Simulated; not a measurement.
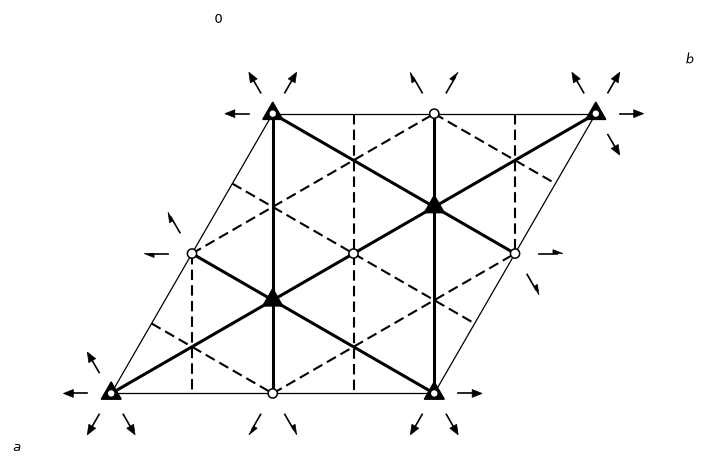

Symmetry elements of a space group, projected down c, computed from the operations of a computed or model structure of composition NiTe2.

Graphical symbols as in the International Tables (origin upper left, heights as fractions; handed screw axes are marked by their printed symbols).

### Give the Hermann–Mauguin symbol and number.

No. 164, P-3m1; primitive trigonal (hexagonal lattice), point group -3m, 12 general positions a cell.

### List the elements shown.

−3 axes along c at (0, 0); 3 axes along c at (1/3, 2/3), (2/3, 1/3); inversion centres at (0, 0), (0, 1/2), (1/2, 0), (1/2, 1/2); mirror planes holding c and [1 2 0] or [2 1 0] or [−1 1 0]; in-plane glide planes holding c and [1 2 0] or [2 1 0] or [−1 1 0]; 2 axes along [1 1 0] at height 0; 2 axes along a at height 0; 2 axes along b at height 0; 2₁ axes along [1 1 0] at height 0; 2₁ axes along a at height 0; 2₁ axes along b at height 0. Heights repeat every half period; positions are (a, b) fractions, modulo 1.

### Write the general positions (in any order).

x, y, z
−x, −y, −z
−y, x−y, z
y, −x+y, −z
−x+y, −x, z
x−y, x, −z
y, x, −z
−y, −x, z
x−y, −y, −z
−x+y, y, z
−x, −x+y, −z
x, x−y, z

The run behind this (3 atoms in its input) needed 2.7 min of wall time on one thread of Arm Neoverse V1. Launch command: `dft run input.yaml --threads 1 --pin off --max-ram 4096MiB --backend cpu --events-out ev --progress --plain --runs-dir out`. The host was shared, and the program was a development build.
